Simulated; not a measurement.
Geometry relaxation, with input and output: WS₃ (part 3 of 3)

The same run, continued: WS₃ (slab, 8 atoms in the cell); DFT PBEsol, scalar-relativistic, plane waves, PAW, no spin polarisation; cutoff 420 eV, 9×9×1 k-mesh, Gaussian smearing of 0.05 eV. The structure derives from a Materials Project entry. The input holds or restrains some coordinates. It belongs to a series of runs on one base structure; here: clean slab, lower half held.

Geometry of the input (Å; fractional positions):
```
3.1459  0.0000  0.0000
-1.5729  2.7244  0.0000
0.0000  0.0000  54.6583
S  0.6667  0.3333  0.1555
S  0.3333  0.6667  0.4133
W  0.6667  0.3333  0.4420
S  0.3333  0.6667  0.4707
S  0.6667  0.3333  0.5293
W  0.3333  0.6667  0.5580
S  0.6667  0.3333  0.5867
S  0.3333  0.6667  0.8445
```

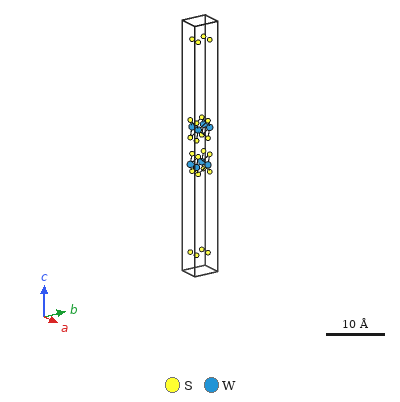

Fig. 1: The geometry at step 2 of the log (ball-and-stick view of the 2 × 2 repeat of the cell, with the vacuum cut short, seen slightly off an axis).

**Results in brief**

| quantity | value |
| --- | --- |
| outcome | converged under the restraints of the input |
| electrons treated | 64 |
| free energy | −25823.7690 eV |
| work function, top face | 7.02 eV |
| work function, bottom face | 7.02 eV |
| Fermi energy | −1.514 eV |
| gap on the k-point mesh | none (metallic) |
| final volume | 468.46 Å³ |
| work function (upper face) | 7.02 eV |
| largest force (length of the vector) at the end, held atoms and coordinates included | 0.019 eV/Å |
| hardware | 2 threads of Intel Xeon (Granite Rapids), 144 GiB of memory available, shared host |
| wall time | 30 s (CPU time 59 s) |
| peak memory | 0.77 GiB |

**Remarks**

Notes on the run: the exchange-correlation potential is rough where the density is thin. Spin–orbit coupling is left out, which matters for W.
